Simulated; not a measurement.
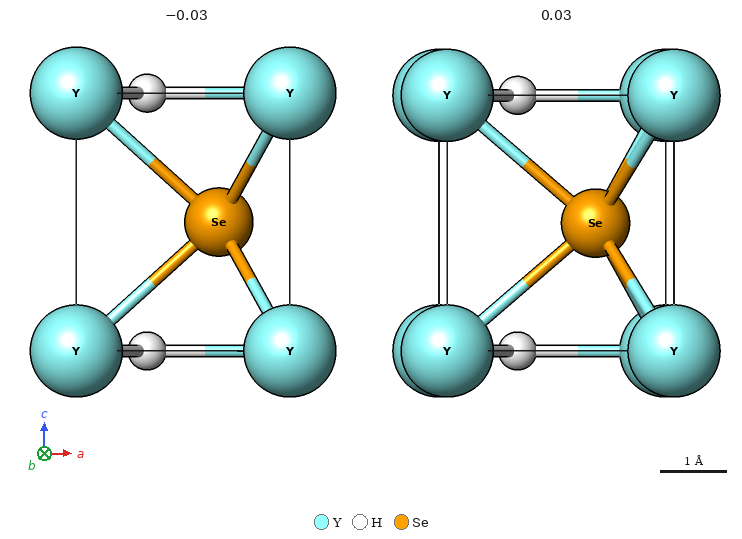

Solid YHSe (set up in P-6m2), under uniaxial strain along a (b, c and atoms relaxed), with energies (extrapolated to zero smearing) counted from the relaxed crystal, which is the row at zero. The picture shows the first and the last member. Style: ball-and-stick. Shown: the cell of the calculation, along the b axis.

Computed with an electronic-structure code: DFT PBE, scalar-relativistic, plane waves, PAW. (plane-wave cutoff 420 eV; k-point mesh 9 × 9 × 8; occupations gaussian; smearing width 0.02 eV; no spin polarisation; force threshold 0.008 eV/Å)

| strain | energy (meV/atom) | a (Å) | b (Å) | c (Å) | band gap (eV) |
| --- | --- | --- | --- | --- | --- |
| −0.03 | 7.51 | 3.729 | 3.839 | 3.935 | 1.71 |
| −0.02 | 3.27 | 3.767 | 3.841 | 3.928 | 1.65 |
| −0.01 | 0.80 | 3.806 | 3.842 | 3.922 | 1.59 |
| 0.0 | 0.00 | 3.844 | 3.844 | 3.917 | 1.54 |
| 0.01 | ? | ? | ? | ? | ? |
| 0.02 | 3.00 | 3.921 | 3.849 | 3.906 | 1.43 |
| 0.03 | 6.61 | 3.960 | 3.852 | 3.902 | 1.38 |

Question: Fill in the missing row.

Answer: A parabola through three neighbouring rows (0.0, 0.02, 0.03) gives, with Lagrange weights, (0.3333)(0.00) + (1.0000)(3.00) + (−0.3333)(6.61) = 0.80 meV/atom. The calculation gives 0.76 meV/atom (a = 3.883 Å, b = 3.847 Å, c = 3.911 Å). The estimate is 0.04 meV/atom too high. For the gap a parabola through the rows 0.0, 0.02, 0.03 gives 1.48 eV, and the calculation 1.49 eV (semilocal gaps, lower than measured ones as a rule). From the first member to the last: H–Y 2.180 → 2.262 Å, Se–Y 2.934 → 2.988 Å, Se–Y 2.976 → 2.946 Å.

The whole series:

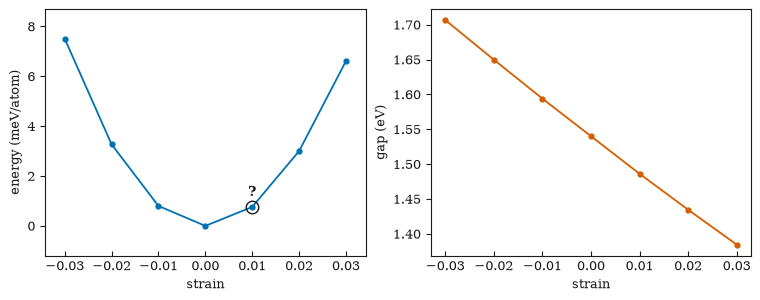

Wall-clock times with 3 atoms in the input, where recorded: PBE single point, 6.3 s; PBE cell relaxation (6 runs), 91 to 99 s each. They ran on one thread (processor not recorded). Launch command of the longest: `dft run input.yaml --threads 1 --pin off --max-ram 1331MiB --backend cpu --events-out ev --progress --plain --runs-dir out`. The times give a sense of scale, and aren't a controlled comparison. The program was a development build.
